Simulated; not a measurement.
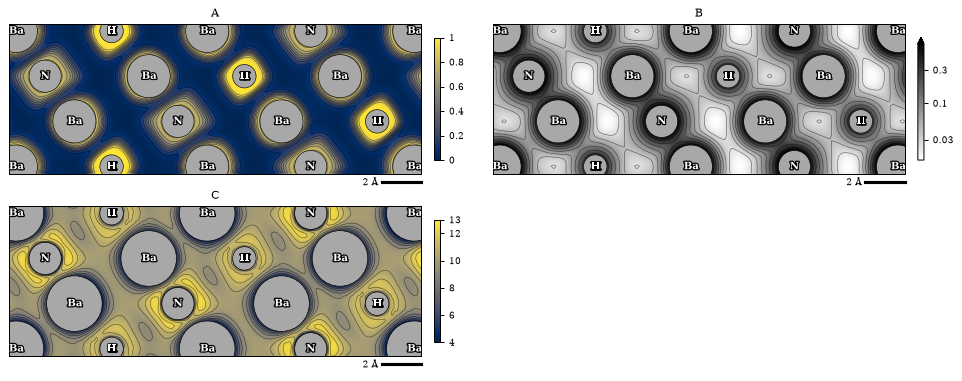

Ba₂HN: 3 fields on the (110) plane of the conventional cell, with unlabelled colour scales. Grey discs cover the atomic cores.

Space group R-3m; computed pressure about 3 GPa in this cell.

Computed with an electronic-structure code, Kohn-Sham DFT of a periodic cell, PBE, built-in PAW.

**Match the panels to the quantities (electron localisation function, electrostatic potential energy of an electron and valence pseudo-density).**

Panel A: electron localisation function. Panel B: valence pseudo-density. Panel C: electrostatic potential energy of an electron (low next to the atoms, rising into the space between them). From the grid: Ba–N (2.71 Å): the density is about 0.28 e/Å³ at the midpoint; the ELF is about 0.20 at the midpoint; an ionic contact with no shared pair. Ba–H (2.95 Å): ρ is about 0.15 e/Å³ halfway; the ELF climbs to about 1 towards the hydrogen.

Cost: the PBE single point behind this (4 atoms in its input) took 4.2 s on 2 threads of Arm Neoverse V1, with a peak memory of 0.4 GiB. The host was shared, and the program was a development build.
